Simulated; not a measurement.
```yaml
crystal:
  lattice:
    - [6.39573, 0.00000, 0.00000]
    - [0.00000, 6.43466, 0.00000]
    - [0.00000, 0.00000, 29.28823]
  atoms:
    - { symbol: Sn, position: [0.66609, 0.33393, 0.25608] }
    - { symbol: Sn, position: [0.33391, 0.66607, 0.25608] }
    - { symbol: Sn, position: [0.83391, 0.83393, 0.25608] }
    - { symbol: Sn, position: [0.16609, 0.16607, 0.25608] }
    - { symbol: Pt, position: [0.00000, 0.50000, 0.30520] }
    - { symbol: Pt, position: [0.50000, 0.00000, 0.30520] }
    - { symbol: Sn, position: [0.83391, 0.16607, 0.35433] }
    - { symbol: Sn, position: [0.16609, 0.83393, 0.35433] }
    - { symbol: Sn, position: [0.66609, 0.66607, 0.35433] }
    - { symbol: Sn, position: [0.33391, 0.33393, 0.35433] }
    - { symbol: Sn, position: [0.66609, 0.83393, 0.45087] }
    - { symbol: Sn, position: [0.33391, 0.16607, 0.45087] }
    - { symbol: Sn, position: [0.83391, 0.33393, 0.45087] }
    - { symbol: Sn, position: [0.16609, 0.66607, 0.45087] }
    - { symbol: Pt, position: [0.00000, 0.00000, 0.50000] }
    - { symbol: Pt, position: [0.50000, 0.50000, 0.50000] }
    - { symbol: Sn, position: [0.83391, 0.66607, 0.54913] }
    - { symbol: Sn, position: [0.16609, 0.33393, 0.54913] }
    - { symbol: Sn, position: [0.66609, 0.16607, 0.54913] }
    - { symbol: Sn, position: [0.33391, 0.83393, 0.54913] }
    - { symbol: Sn, position: [0.66609, 0.33393, 0.64567] }
    - { symbol: Sn, position: [0.33391, 0.66607, 0.64567] }
    - { symbol: Sn, position: [0.83391, 0.83393, 0.64567] }
    - { symbol: Sn, position: [0.16609, 0.16607, 0.64567] }
    - { symbol: Pt, position: [0.00000, 0.50000, 0.69480] }
    - { symbol: Pt, position: [0.50000, 0.00000, 0.69480] }
    - { symbol: Sn, position: [0.83391, 0.16607, 0.74392] }
    - { symbol: Sn, position: [0.16609, 0.83393, 0.74392] }
    - { symbol: Sn, position: [0.66609, 0.66607, 0.74392] }
    - { symbol: Sn, position: [0.33391, 0.33393, 0.74392] }
```

Not relaxed (largest force component 0.5 eV/Å).

Level of theory: DFT PBEsol, scalar-relativistic, plane waves, PAW.

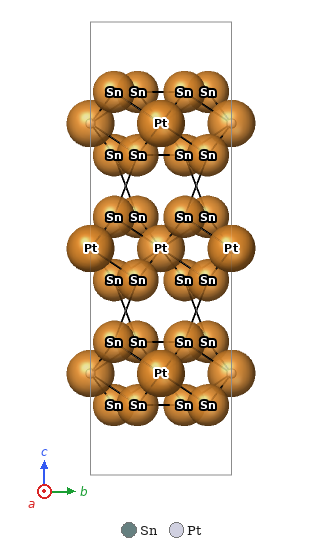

Sn$_{4}$Pt (slab). Isosurface of the valence charge density (pseudo) at 0.6 e/Å³ (orange), seen along the a axis. Sticks mark near contacts.

Core electrons are frozen (PAW), and the valence fields are smoothed inside the atomic spheres.

**Which contacts does the surface bridge?**

At this value the density breaks into separate islands; it holds about 75 % of the electrons treated as valence (semicore included). It bridges none of the near contacts. It is pinched off along the shortest Sn–Pt (2.79 Å) and Sn–Sn (3.01 Å) contacts. On the grid the lowest density along these lines, outside the cores, is 0.35 e/Å³ (Sn–Pt, 2.79 Å) and 0.25 e/Å³ (Sn–Sn, 3.01 Å).

**Metal or insulator at this level of theory?**

It has no gap at the Fermi level in this calculation.

The PBEsol single point behind this (30 atoms in its input) took 8.6 min (wall time) on 4 threads of Arm Neoverse N1, with a peak memory of 7 GiB. The command was `dft run input.yaml --threads 4 --pin off --max-ram 10240MiB --backend cpu --events-out ev --progress --plain --runs-dir out`. The host was shared with other jobs. The program was a development build.
